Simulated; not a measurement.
# Al₄In₄CuSb₈ (cell with a defect): what the fields show

The calculation's input:

```
crystal:
  lattice:
    - [-4.4775490539, -4.4775490539, -6.3307047644]
    - [4.4775490539, -4.4775490539, 6.3307047644]
    - [-4.4775490539, 4.4775490539, 6.3307047644]
  atoms:
    - { symbol: Al, position: [0.5, 1.0, 0.5] }
    - { symbol: Al, position: [0.5, 0.5, 1.0] }
    - { symbol: Al, position: [1.0, 1.0, 1.0] }
    - { symbol: Al, position: [1.0, 0.5, 0.5] }
    - { symbol: In, position: [0.0, 1.0, 0.5] }
    - { symbol: In, position: [0.0, 0.5, 1.0] }
    - { symbol: In, position: [0.5, 1.0, 1.0] }
    - { symbol: In, position: [0.5, 0.5, 0.5] }
    - { symbol: Sb, position: [0.25, 0.8667466709, 0.6167466709] }
    - { symbol: Sb, position: [0.25, 0.3667466709, 0.1167466709] }
    - { symbol: Sb, position: [0.75, 0.8667466709, 0.1167466709] }
    - { symbol: Sb, position: [0.75, 0.3667466709, 0.6167466709] }
    - { symbol: Sb, position: [0.25, 0.3832533291, 0.6332533291] }
    - { symbol: Sb, position: [0.25, 0.8832533291, 0.1332533291] }
    - { symbol: Sb, position: [0.75, 0.3832533291, 0.1332533291] }
    - { symbol: Sb, position: [0.75, 0.8832533291, 0.6332533291] }
    - { symbol: Cu, position: [-0.0188673238, 0.2377592325, 0.2441957889], spin: 1.0 }
basis:
  ecutwfc: 420
  xc_grid: 2
kpoints:
  mp_grid: { grid: [3, 3, 3], shift: [0.0, 0.0, 0.0] }
hamiltonian:
  xc: pbesol
scf:
  occupations: { method: gaussian, width: 0.02 }
output:
  forces: true
  stress: false
  eigenvalues: true
  populations: true
  write_density: true
  write_potential: true
  elf: true
  volumetric_format: npy
magnetization:
  spin_polarized: true
relax:
  adjacent_minimum: "off"
  f_tol: 0.02
  max_steps: 60
```

Run with:

```sh
dft run input.yaml --threads 4 --pin off --max-ram 8192MiB --backend cpu --events-out ev --progress --plain --runs-dir out
```

The fields are those of the relaxed geometry.

The program warned that a starting moment wasn't kept; spin-polarised, but the moments vanished.

Computed with an electronic-structure code, DFT PBEsol, scalar-relativistic, plane waves, PAW.

In a PAW calculation such maps are meaningful between the atoms, not at the nuclei.

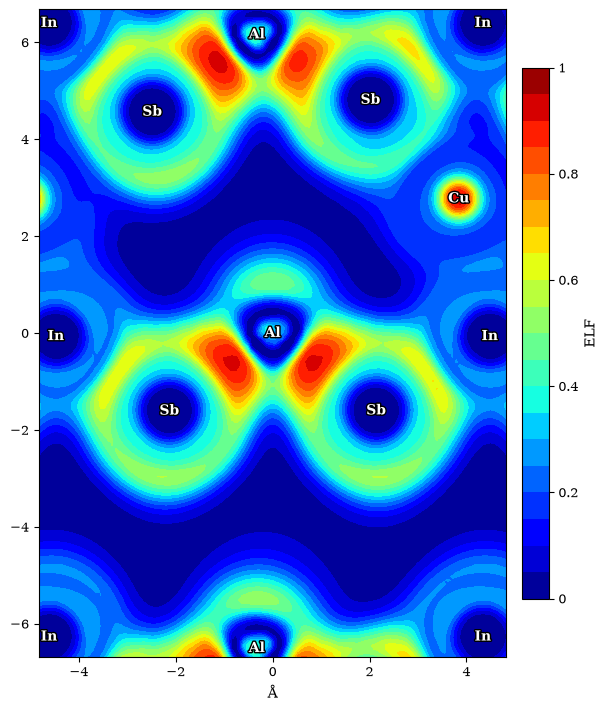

Figure 1. Electron localisation function on the (011) plane of the calculation cell.

### Read the bonding off the picture.

- Atoms in the plane: Al, In, Sb and Cu.
- Al–Sb (2.67 Å): the ELF peaks at about 0.90 between the atoms.
- Cu–Sb (2.73 Å): the ELF is about 0.40 at the midpoint.
- In–Sb (2.80 Å): the ELF peaks at about 0.65 between the atoms.
- In–Cu (2.91 Å): the ELF is about 0.25 at the midpoint; no shared electron pair shows on this line.
- Al–Sb (2.68 Å): the ELF is about 0.80 at the midpoint.
- The features right at Cu lie inside the PAW spheres, where the map follows smoothed inner orbitals and isn't to be read closely.

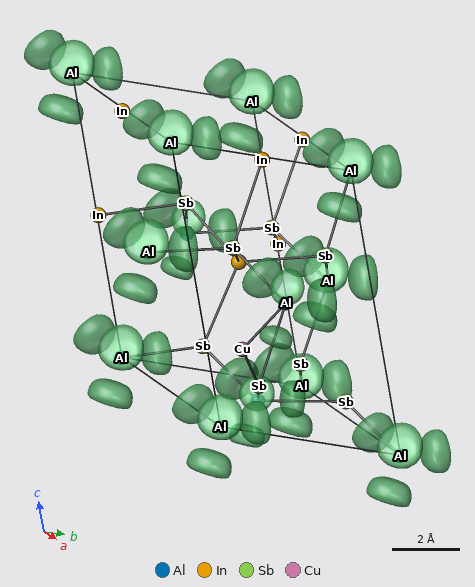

Figure 2. Isosurface of the electron localisation function at 0.75 (green), seen slightly off an axis. Core shells and regions of very low density are left out. Sticks mark near contacts.

### Where are the electrons localised?

At this value the surface marks out 16 regions between bonded Al–Sb atoms, counted in one cell of 17 atoms. Any copies at cell faces, edges or corners count once.


Al–Cu (2.63 Å): the ELF peaks at about 0.60 between the atoms. Al–Sb (2.66 Å): the ELF peaks at about 0.90 between the atoms.

### Metal or insulator at this level of theory?

It has no gap at the Fermi level at this level of theory.

Run time: a run of the PBEsol relaxation behind this (17 atoms in its input) needed 14 min (wall time) on 4 threads of Arm Neoverse V2, with a peak memory of 2.4 GiB. The host was shared, and the program was a development build.
